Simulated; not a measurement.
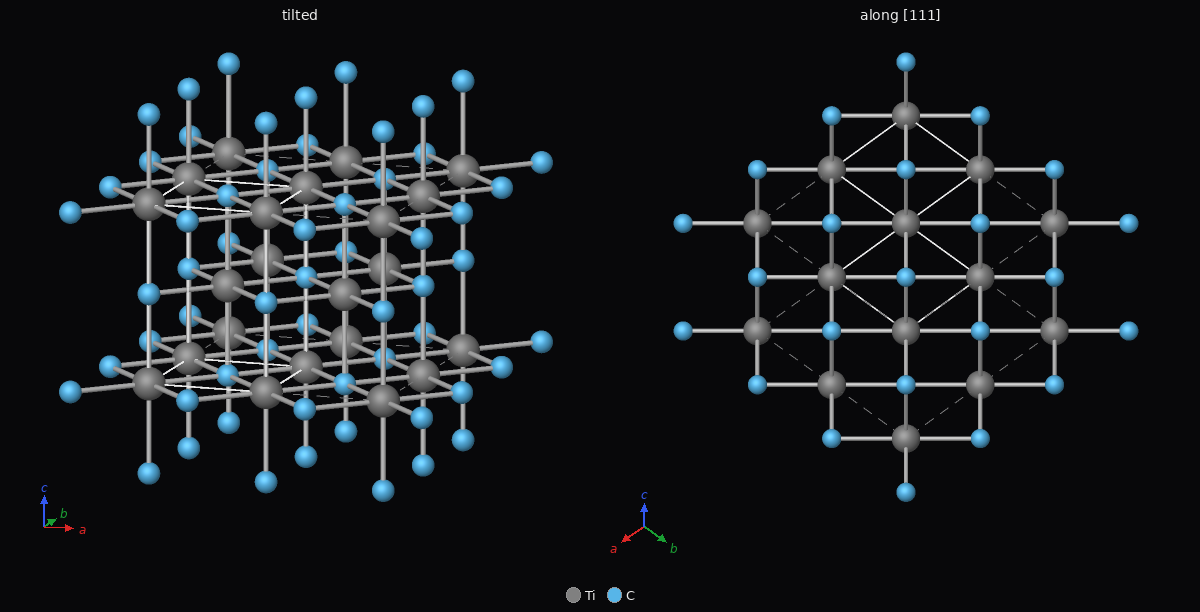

Structure drawing (ball-and-stick), viewed slightly off an axis and along [111]. The solid frame is a single conventional unit cell within a 2×2×1 block. A few atoms beyond the faces are included. Cell: a = 3.060 Å, b = 3.060 Å, c = 4.544 Å, α = 90.00°, β = 90.00°, γ = 90.00°.

- The material is TiC.
- Space group: I4/mmm (No. 139). Lattice: body-centred tetragonal.
- One cell contains 2 Ti, 2 C, 4 atoms in all.
- Around each Ti lie six C in an octahedral arrangement at about 2.2 to 2.3 Å. C bonds to six Ti in an octahedral arrangement at about 2.2 to 2.3 Å. Some metal-metal contacts may not be counted.
- The bonds build a three-dimensional framework.

Its origin is a structure as deposited in the Crystallography Open Database. The cell was then strained or its atoms displaced on purpose. A calculation with the program used it as input.

At this level of theory the run's own cell isn't at rest (stretched, at -9 GPa), so its distances can differ from those at equilibrium, the more so the softer the solid.

Time and hardware: the PBE single point behind this (2 atoms in its input) took 9.1 s on one thread of Arm Neoverse V1, with a peak memory of 0.4 GiB. The command was `dft run input.yaml --threads 1 --pin off --max-ram 2560MiB --backend cpu --events-out ev --progress --plain --runs-dir out`. The host was shared, and the program was a development build.
